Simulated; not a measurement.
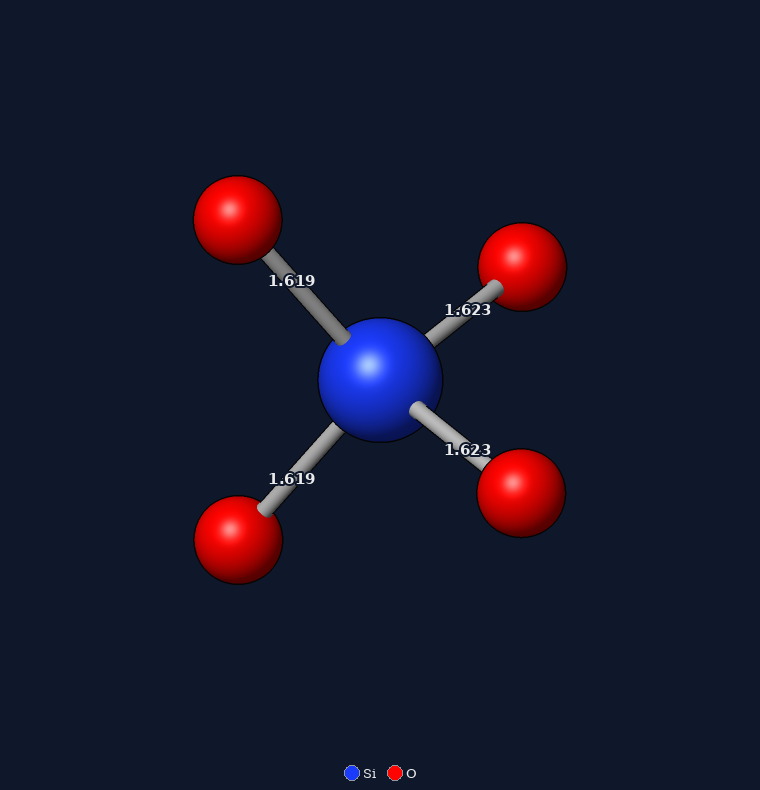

The surroundings of site Si1 (at 0.470, 0.000, 0.667) in SiO2 in space group P3_221, with bond lengths in Å.

Origin of the cell: the geometry relaxed with DFT PBEsol, scalar-relativistic, plane waves, PAW.

```
CELL_PARAMETERS angstrom
4.94832 0.00000 0.00000
-2.47416 4.28537 0.00000
0.00000 0.00000 5.44110
ATOMIC_POSITIONS crystal
Si 0.47037 0.00000 0.66667
Si 0.00000 0.47037 0.33333
Si 0.52963 0.52963 0.00000
O 0.26689 0.41253 0.21443
O 0.58747 0.85436 0.88109
O 0.14564 0.73311 0.54776
O 0.41253 0.26689 0.78557
O 0.85436 0.58747 0.11891
O 0.73311 0.14564 0.45224
```

Bond valence s = exp((R0 − d)/b), R0 fitted to published crystal structures with b = 0.37 Å; R0 in Å: Si4+–O 1.620.

Question: Calculate the bond-valence sum of Si1 from the bonds drawn.

Answer: 2 × 1.003 + 2 × 0.992 = 3.99 v.u., against a formal valence of 4: a close match.

Question: And over the whole structure?

Answer:
```
site              x, y, z  formal valence  bond-valence sum  difference
 Si1  0.470, 0.000, 0.667              +4              4.03        0.03
  O1  0.267, 0.413, 0.214              −2              2.02        0.02
```

These sums include all anions within 5 Å. The global instability index (root mean square of the differences over all atoms) is 0.02 v.u.: little strain.

Cost: the PBEsol cell relaxation behind this (9 atoms in its input) took 41 s of wall time on 2 threads of Arm Neoverse V1, with a peak memory of 0.38 GiB. Command: `dft run input.yaml --threads 2 --pin off --max-ram 5120MiB --backend cpu --events-out ev --progress --plain --runs-dir out`. The host was shared, so the time is rough. The program was a development build.
